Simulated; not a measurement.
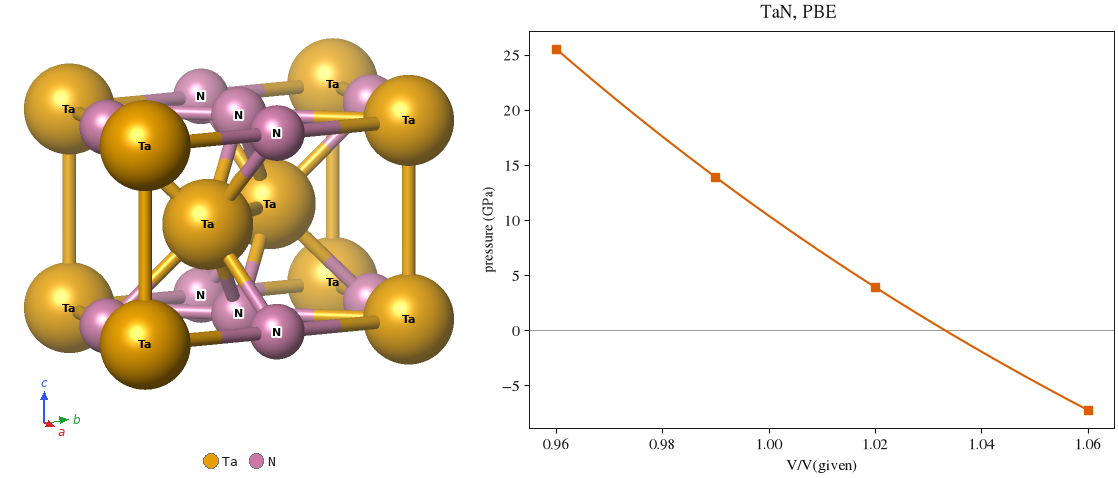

Plotted: pressure against V/V(given) for TaN, space group P6/mmm (No. 191). The conventional cell is drawn beside the plot.

The given structure:
```
CELL_PARAMETERS angstrom
5.18500 0.00000 0.00000
-2.59250 4.49030 0.00000
0.00000 0.00000 2.90800
ATOMIC_POSITIONS crystal
Ta 0.00000 0.00000 0.00000
Ta 0.33333 0.66667 0.50000
Ta 0.66667 0.33333 0.50000
N 0.50000 0.00000 0.00000
N 0.50000 0.50000 0.00000
N 0.00000 0.50000 0.00000
```

Computed with an electronic-structure code: periodic Kohn-Sham DFT of a crystal at fixed atoms, scaled to the stated factor times the given cell; pressure positive in compression. Level: PBE.

method all-electron PAW; relativity scalar; k mesh 5×5×8; occupations Fermi–Dirac; smearing width 0.03 eV; nucleus Gaussian.

V(given) is 11.28 Å³/atom.

From this curve and the settings, what does the calculation give for the largest field gradient Vzz at the same points?

The largest field gradient Vzz rises from −46.815 1e21 V/m² at V/V(given) 0.96 to −45.653 1e21 V/m² at 1.06.

```json
{"V/V(given)": "0.96", "largest field gradient Vzz (1e21 V/m²)": "-46.815"}
{"V/V(given)": "0.99", "largest field gradient Vzz (1e21 V/m²)": "-46.570"}
{"V/V(given)": "1.02", "largest field gradient Vzz (1e21 V/m²)": "-46.237"}
{"V/V(given)": "1.06", "largest field gradient Vzz (1e21 V/m²)": "-45.653"}
```

Caveats: field gradient without spin-orbit coupling on heavy atoms; no gap: field gradients move with the k mesh; no spin-orbit coupling on heavy atoms; the atomic fractions, and in a volume scan the shape, are frozen while scaling, which makes layered, chain and framework solids too stiff.

Time and hardware: 4 timed runs behind this (inputs of 6 atoms) took 21 to 25 s of wall time each, on 2 threads of Arm Neoverse V2. Launch command: `dft run input.yaml --threads 2 --pin off --max-ram 6144MiB --backend cpu --events-out ev --progress --plain --runs-dir out`. The hosts were shared, so the times are rough. The program was a development build.
